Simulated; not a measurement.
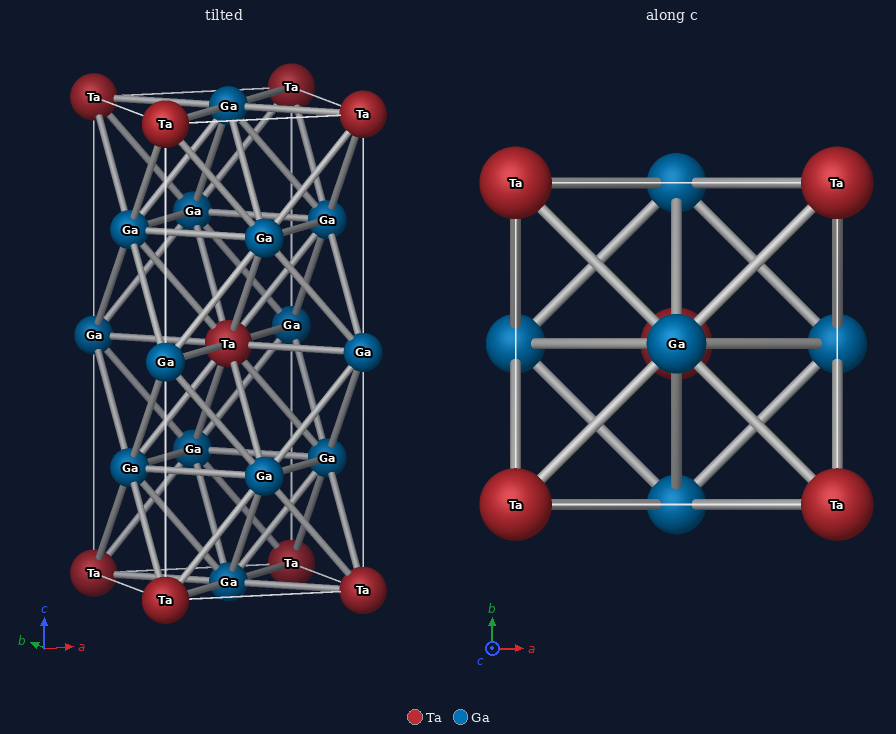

An orthographic ball-and-stick view of the structure, slightly off an axis and along the c axis. The lines enclose the conventional unit cell; boundary atoms appear with their images. Cell: a = 3.83 Å, b = 3.83 Å, c = 8.76 Å, α = 90.00°, β = 90.00°, γ = 90.00°.

The structure was taken from a structure as deposited in the Crystallography Open Database. Earlier steps of the study may have refined or changed the cell and positions. The program was used for an electronic-structure calculation on it.

### Describe the arrangement of the atoms.

Formula: TaGa3. It belongs to space group I4/mmm (No. 139) and has a body-centred tetragonal lattice. It has 8 atoms to the cell (2 Ta, 6 Ga). The neighbours of Ta are twelve Ga in a distorted cuboctahedral arrangement at about 2.7 to 2.9 Å. Ga is coordinated by eight Ga and four Ta in a distorted cuboctahedral arrangement (about 2.7 to 2.9 Å to Ga, 2.7 to 2.9 Å to Ta). The bonds build a three-dimensional framework.

The numbers come from DFT PBE, scalar-relativistic, plane waves, PAW, using a 420 eV plane-wave basis, k-points about 0.15 Å⁻¹ apart, Gaussian smearing of 0.1 eV, no spin polarisation.

### What is the band gap, if any?

No gap: in this calculation bands cross the Fermi level.

### How are the electrons shared out in a Bader analysis?

Ta +0.61 e; Ga -0.26 to -0.17 e.

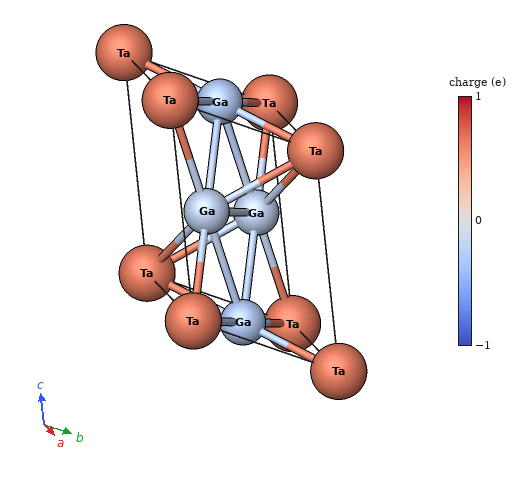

The atoms coloured by those charges. The run's cell of 4 atoms is drawn in a reduced setting, so axes and origin can differ from the first picture.

### Is this the optimised geometry for these settings?

Yes. All forces vanish to within 0.01 eV/Å. The pressure is 0.0 GPa, close to zero.

Timing: the PBE single point behind this (4 atoms in its input) took 3.6 min (wall time) on one thread of AMD EPYC 7R43 (Zen 3). Command: `dft run input.yaml --threads 1 --pin off --max-ram 2560MiB --backend cpu --events-out ev --progress --plain --runs-dir out`. The host was shared with other jobs. The program was a development build.
